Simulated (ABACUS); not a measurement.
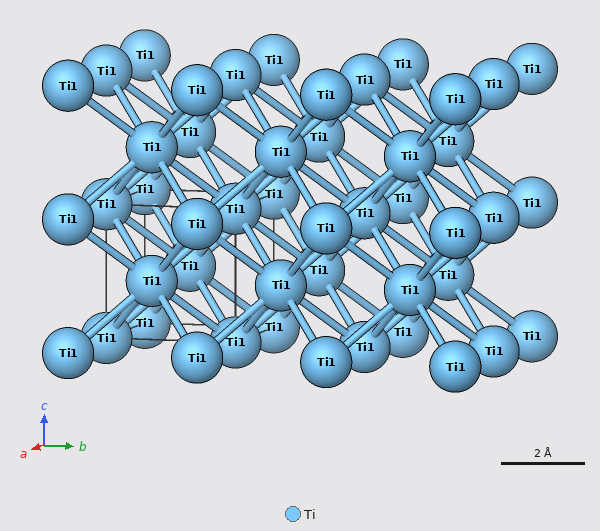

*The structure (ball-and-stick view of the cell 2 times as large as that of the calculation, set on its symmetry axes, repeated 2 × 3 × 2, seen slightly off an axis; atoms are numbered from 1 in the order of the input).*

Near neighbours in the crystal (not all of them lie inside the picture): Ti has 8 Ti at 2.84 Å.

## Electronic-structure run, with input and output: Ti (part 1 of 2)

Ti (Im-3m, 1 atom in the cell), computed with Kohn-Sham DFT of a periodic cell, TPSS, SG15 ONCV 1.2 PBE, no spin polarisation (ABACUS 3.10.1).

The structure derives from an entry of the Crystallography Open Database.

Input:
```
INPUT_PARAMETERS
suffix              Ti
calculation         scf
basis_type          pw
pseudo_dir          ./
symmetry            1
dft_functional      MGGA_X_TPSS+MGGA_C_TPSS
ecutwfc             97
pseudo_rcut         7
nspin               1
nbands              16
ks_solver           dav
smearing_method     fd
smearing_sigma      0.00367493
scf_thr             1e-08
scf_nmax            100
mixing_type         broyden
mixing_beta         0.7
cal_force           1
cal_stress          1
mixing_tau          1
out_chg             1
kpar                4
```

File STRU:
```
ATOMIC_SPECIES
Ti 47.8670 Ti_ONCV_PBE-1.2.upf

LATTICE_CONSTANT
1.8897261246

LATTICE_VECTORS
-1.6410000000 1.6410000000 1.6410000000
1.6410000000 -1.6410000000 1.6410000000
1.6410000000 1.6410000000 -1.6410000000

ATOMIC_POSITIONS
Direct

Ti
0.0
1
0.0000000000 0.0000000000 0.0000000000 1 1 1
```

File KPT:
```
K_POINTS
0
Gamma
7 7 7 0 0 0
```

Launched with:
```bash
OMP_NUM_THREADS=1 mpirun -np 4 abacus > log
```

What the program printed:
```
ABACUS v3.10.1

               Atomic-orbital Based Ab-initio Computation at UStc

 ------------------------------------------------------------------------------------

 READING GENERAL INFORMATION
                           global_out_dir = OUT.Ti/
                           global_in_card = INPUT
                               pseudo_dir = ./
                              orbital_dir =
                                    DSIZE = 4
                                    GSIZE = 1

 READING UNITCELL INFORMATION
                                    ntype = 1
                  lattice constant (Bohr) = 1.88973
              lattice constant (Angstrom) = 1

 READING ATOM TYPE 1
                               atom label = Ti
                      L=0, number of zeta = 1
                      L=1, number of zeta = 1
                      L=2, number of zeta = 1
             number of atom for this type = 1

                        TOTAL ATOM NUMBER = 1
DIRECT COORDINATES
    atom                   x                   y                   z     mag                  vx                  vy                  vz
taud_Ti1            0.0000000000        0.0000000000        0.0000000000  0.0000        0.0000000000        0.0000000000        0.0000000000

                          Volume (Bohr^3) = 119.284
                             Volume (A^3) = 17.676

 Lattice vectors: (Cartesian coordinate: in unit of a_0)
               -1.641              +1.641              +1.641
               +1.641              -1.641              +1.641
               +1.641              +1.641              -1.641
 Reciprocal vectors: (Cartesian coordinate: in unit of 2 pi/a_0)
                   +0           +0.304692           +0.304692
            +0.304692                  +0           +0.304692
            +0.304692           +0.304692                  +0
 The esolver type has been set to : ksdft_pw

                PAO radial cut off (Bohr) = 7

 Read in pseudopotential file is Ti_ONCV_PBE-1.2.upf
                     pseudopotential type = NC
          exchange-correlation functional = PBE
                 nonlocal core correction = 0
                        valence electrons = 12
                                     lmax = 2
                           number of zeta = 0
                     number of projectors = 6
                           L of projector = 0
                           L of projector = 0
                           L of projector = 1
                           L of projector = 1
                           L of projector = 2
                           L of projector = 2
 XC functional updated to : MGGA_X_TPSS+MGGA_C_TPSS
          exchange-correlation functional = MGGA_X_TPSS+MGGA_C_TPSS
     initial pseudo atomic orbital number = 0

 SETUP THE ELECTRONS NUMBER
            electron number of element Ti = 12
      total electron number of element Ti = 12
            AUTOSET number of electrons:  = 12
                           occupied bands = 6
                                   NBANDS = 16
                                   NLOCAL = 9

%%%%%%%%%%%%%%%%%%%%%%%%%%%%%%%%%%%%%%%%%%%%%%%%%%%%%%%%%%%%%%%%%%%%%%%%%%%%%%%%%%%%%%%%%%%%%%%%%%%%%%%%%%
 Warning: the number of valence electrons in pseudopotential > 4 for Ti: [Ar] 3d2 4s2
 Pseudopotentials with additional electrons can yield (more) accurate outcomes, but may be less efficient.
 If you're confident that your chosen pseudopotential is appropriate, you can safely ignore this warning.
%%%%%%%%%%%%%%%%%%%%%%%%%%%%%%%%%%%%%%%%%%%%%%%%%%%%%%%%%%%%%%%%%%%%%%%%%%%%%%%%%%%%%%%%%%%%%%%%%%%%%%%%%%

 SETUP THE PLANE WAVE BASIS
 energy cutoff for charge/potential (unit:Ry) = 388
            fft grid for charge/potential = [ 36, 36, 36 ]
                        fft grid division = [ 1, 1, 1 ]
        big fft grid for charge/potential = [ 36, 36, 36 ]
                                     nbxx = 46656
                                     nrxx = 46656

 SETUP PLANE WAVES FOR CHARGE/POTENTIAL
                    number of plane waves = 15587
                         number of sticks = 841

 PARALLEL PW FOR CHARGE/POTENTIAL
     PROC   COLUMNS(POT)             PW
        1            841          15587
 --------------- sum -------------------
        1            841          15587
                            number of |g| = 176
                                  max |g| = 35.0925
                                  min |g| = 0

----------- Double Check Mixing Parameters Begin ------------
mixing_type: broyden
mixing_beta: 0.7
mixing_gg0: 1
mixing_gg0_min: 0.1
mixing_ndim: 8
----------- Double Check Mixing Parameters End ------------

 LATTICE VECTORS: (CARTESIAN COORDINATE: IN UNIT OF A0)
               -1.641              +1.641              +1.641
               +1.641              -1.641              +1.641
               +1.641              +1.641              -1.641
                       right hand lattice = 1
                                   NORM_A = 2.8423
                                   NORM_B = 2.8423
                                   NORM_C = 2.8423
                           ALPHA (DEGREE) = 109.471
                           BETA  (DEGREE) = 109.471
                           GAMMA (DEGREE) = 109.471

 The lattice vectors have been changed (STRU_SIMPLE.cif)

(for optimal symmetric configuration:)
                             BRAVAIS TYPE = 2
                     BRAVAIS LATTICE NAME = 02. Cubic I (body-centered)
                                    ibrav = 2
                                    IBRAV = 2
                                  BRAVAIS = BODY CENTERED CUBIC
                       LATTICE CONSTANT A = 3.282
Original cell was already a primitive cell.
                        ROTATION MATRICES = 48
              PURE POINT GROUP OPERATIONS = 48
                   SPACE GROUP OPERATIONS = 48
                              POINT GROUP = O_h
               POINT GROUP IN SPACE GROUP = O_h

 SETUP K-POINTS
                                    nspin = 1
                   Input type of k points = Monkhorst-Pack(Gamma)
                                   nkstot = 343
                       right hand lattice = 1
(for reciprocal lattice: )
                             BRAVAIS TYPE = 3
                     BRAVAIS LATTICE NAME = 03. Cubic F (face-centered)
                                    ibrav = 3
                       right hand lattice = 1
(for k-lattice: )
                             BRAVAIS TYPE = 3
                     BRAVAIS LATTICE NAME = 03. Cubic F (face-centered)
                                    ibrav = 3
                       right hand lattice = 1
                        ROTATION MATRICES = 48
                               nkstot_ibz = 20
K-POINTS REDUCTION ACCORDING TO SYMMETRY
     IBZ    DIRECT_X    DIRECT_Y    DIRECT_Z  WEIGHT  ibz2bz
       1  0.00000000  0.00000000  0.00000000  0.0029       0
       2 -0.14285714  0.14285714  0.00000000  0.0350       1
       3 -0.28571429  0.28571429  0.00000000  0.0350       2
       4 -0.42857143  0.42857143  0.00000000  0.0350       3
       5 -0.14285714 -0.14285714  0.28571429  0.0700       8
       6 -0.14285714 -0.28571429  0.42857143  0.1399       9
       7  0.42857143  0.42857143  0.14285714  0.0700      10
       8  0.42857143  0.28571429  0.28571429  0.0700      16
       9 -0.14285714 -0.14285714  0.42857143  0.0233      57
      10  0.42857143  0.28571429  0.14285714  0.0700      58
      11 -0.14285714  0.14285714  0.14285714  0.0175      62
      12  0.28571429  0.28571429  0.28571429  0.0233      65
      13  0.28571429  0.14285714 -0.28571429  0.0700      68
      14 -0.42857143  0.42857143  0.14285714  0.0700      74
      15 -0.42857143  0.28571429  0.28571429  0.0700      75
      16  0.42857143  0.28571429  0.42857143  0.0700      81
      17  0.28571429  0.28571429 -0.28571429  0.0175     117
      18 -0.42857143  0.42857143  0.28571429  0.0700     123
      19  0.42857143  0.42857143  0.42857143  0.0233     130
      20 -0.42857143  0.42857143  0.42857143  0.0175     172

                               nkstot now = 20
[... K-POINTS DIRECT COORDINATES: 20 rows ...]

           k-point number in this process = 5
       minimum distributed K point number = 5
[... stars of the k points ...]

[... K-POINTS CARTESIAN COORDINATES: 5 rows ...]

[... K-POINTS DIRECT COORDINATES: 5 rows ...]

 SETUP PLANE WAVES FOR WAVE FUNCTIONS
     energy cutoff for wavefunc (unit:Ry) = 97
              fft grid for wave functions = [ 36, 36, 36 ]
                    number of plane waves = 2315
                         number of sticks = 233

 PARALLEL PW FOR WAVE FUNCTIONS
     PROC   COLUMNS(POT)             PW
        1            233           2315
 --------------- sum -------------------
        1            233           2315

 SETUP NONLOCAL PSEUDOPOTENTIALS IN PLANE WAVE BASIS
 Ti non-local projectors:
 projector 1 L=0
 projector 2 L=0
 projector 3 L=1
 projector 4 L=1
 projector 5 L=2
 projector 6 L=2
      TOTAL NUMBER OF NONLOCAL PROJECTORS = 18

 Init Non-Local PseudoPotential table :
 Init Non-Local-Pseudopotential done.

                                     npwx = 1961

 -------------------------------------------
 SELF-CONSISTENT
 -------------------------------------------
                                 init_chg = atomic

 PW ALGORITHM --------------- ION=   1  ELEC=   1--------------------------------
 Notice: Threshold on eigenvalues was too large.
 hsover_error=0.12 > DRHO=0.104113
 Origin diag ethr = 0.01
 New diag ethr = 0.000867607

 Density error is 0.100336675497
                          Error Threshold = 0.000867607415151
----------------------------------------------------------
     Energy           Rydberg                 eV
----------------------------------------------------------
 E_KohnSham     -115.2883390913      -1568.5783245975
 E_Harris       -117.6252899290      -1600.3741719360
 E_Fermi        1.0069086145         13.6996945226
----------------------------------------------------------

 PW ALGORITHM --------------- ION=   1  ELEC=   2--------------------------------

 Density error is 0.0183712164319
                          Error Threshold = 0.000836138962478
----------------------------------------------------------
     Energy           Rydberg                 eV
```
